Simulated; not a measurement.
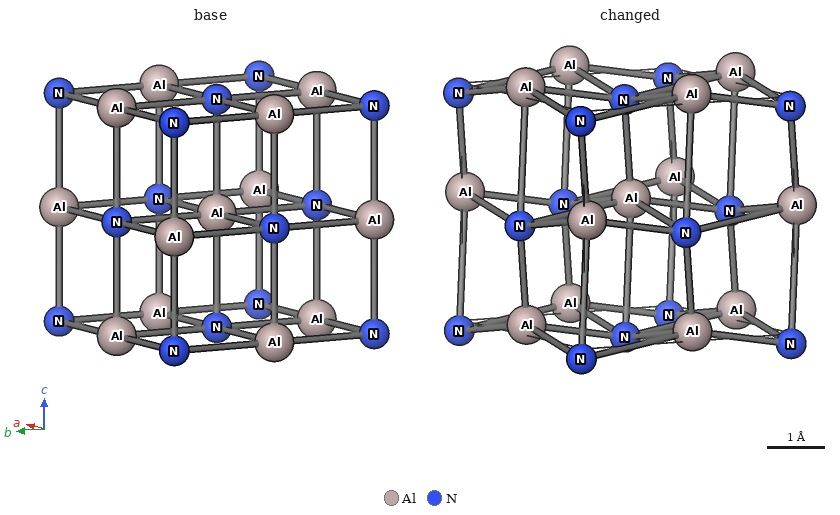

Left: a symmetric starting cell of AlN. Right: the same structure after one change, at the same scale. Style: ball-and-stick. Shown: the conventional cell (4 times the calculation's cell), from a free direction. Lengths and directions refer to the drawn axes.

Theory: DFT PBE, scalar-relativistic, plane waves, PAW. Set-up: plane-wave cutoff 420 eV; k-point mesh 10 × 10 × 10; occupations gaussian; smearing width 0.02 eV; no spin polarisation.

Question: Which change leads from the left to the right?

Answer: The cell is strained by +2.3 % along [1 −1 1] and +5.3 % across it (volume +13.5 %) and atoms are displaced by 0.26 Å relative to the cell: Al 0.26 Å along [1 −1 1], N 0.26 Å along [−1 1 −1]. No relaxation follows. The starting cell wasn't computed here and needn't be at equilibrium, so the pressure needn't be due to the change alone.

Question: And its effect?

Answer: The pressure is −1.6 GPa (not all of it need come from the change, since the unchanged cell can be under pressure at this level too). The principal stresses (compression positive) are 6.6 GPa along [1 −1 1] and −5.7 GPa across it. The largest forces, 1.2 eV/Å, act on Al and N; on the Al atom it points along [−1 1 −1]. The forces point straight back along the displacements (cosine −1.00). Some distances before and after: Al–N 2.035 → 1.881 to 2.449 Å. The space group (tolerance 0.01 Å) goes from Fm-3m (No. 225) to R3m (No. 160).

Run time: the PBE single point behind this (2 atoms in its input) took 4.5 s of wall time on one thread (processor not recorded). Command: `dft run input.yaml --threads 1 --pin off --max-ram 1331MiB --backend cpu --events-out ev --progress --plain --runs-dir out`. The program was a development build.
